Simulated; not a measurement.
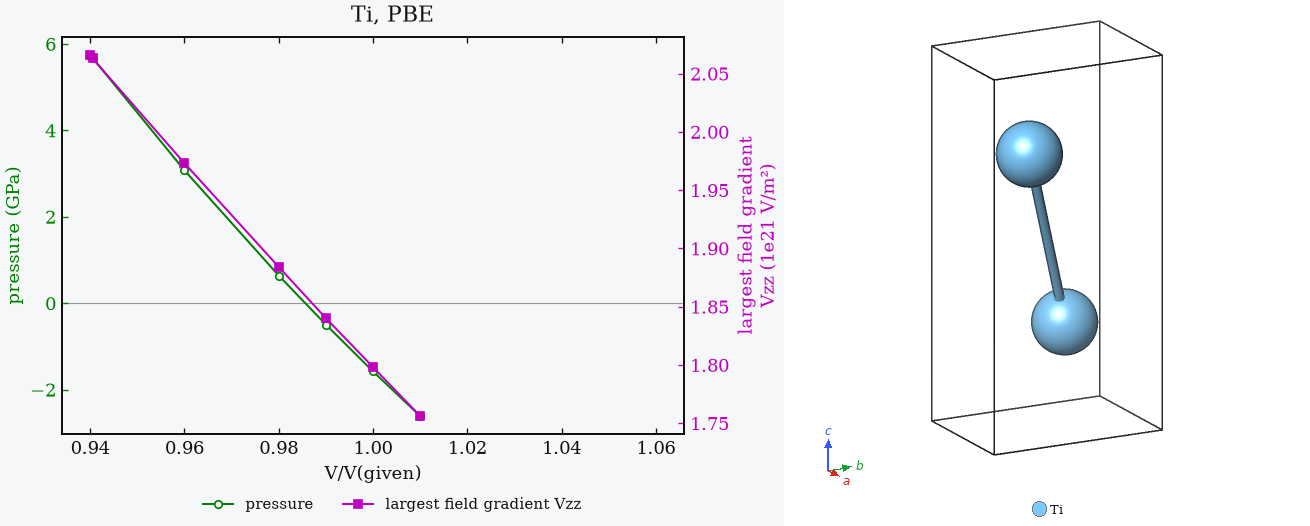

The picture above shows the pressure and largest field gradient Vzz against V/V(given) for Ti, space group P6_3/mmc (No. 194). The conventional cell is drawn beside the plot.

Starting cell:
```xyz
2
Lattice="2.9500 0.0000 0.0000 -1.4750 2.5548 0.0000 0.0000 0.0000 4.6860" Properties=species:S:1:pos:R:3 pbc="T T T"
Ti    0.0000    1.7032    1.1715
Ti    1.4750    0.8516    3.5145
```

Calculation: periodic Kohn-Sham DFT of a crystal at fixed atoms, scaled to the stated factor times the given cell; pressure positive in compression. Level: PBE.

```json
{"setting": "method", "value": "all-electron PAW"}
{"setting": "relativity", "value": "scalar"}
{"setting": "k mesh", "value": "13×13×7"}
{"setting": "occupations", "value": "Fermi–Dirac"}
{"setting": "smearing width", "value": "0.08 eV"}
{"setting": "nucleus", "value": "Gaussian"}
```

V(given) is 17.66 Å³/atom.

The points at V/V(given) 1.0200, 1.0400 and 1.0600 are left out of the plot. What values does the calculation give there?

```tsv
V/V(given)	pressure (GPa)	largest field gradient Vzz (1e21 V/m²)
1.0200	-3.6	1.715
1.0400	-5.4	1.637
1.0600	-7.1	1.561
```

Caveats: no gap: field gradients move with the k mesh; the atomic fractions, and in a volume scan the shape, are frozen while scaling, which makes layered, chain and framework solids too stiff.

Timing: 10 timed runs behind this (inputs of 2 atoms) needed 3.3 to 6.9 s of wall time each (median 4 s), on one thread of Intel Xeon 6975P-C (Granite Rapids). Launch command: `dft run input.yaml --threads 1 --pin off --max-ram 3072MiB --backend cpu --events-out ev --progress --plain --runs-dir out`. The hosts were shared, and the program was a development build.
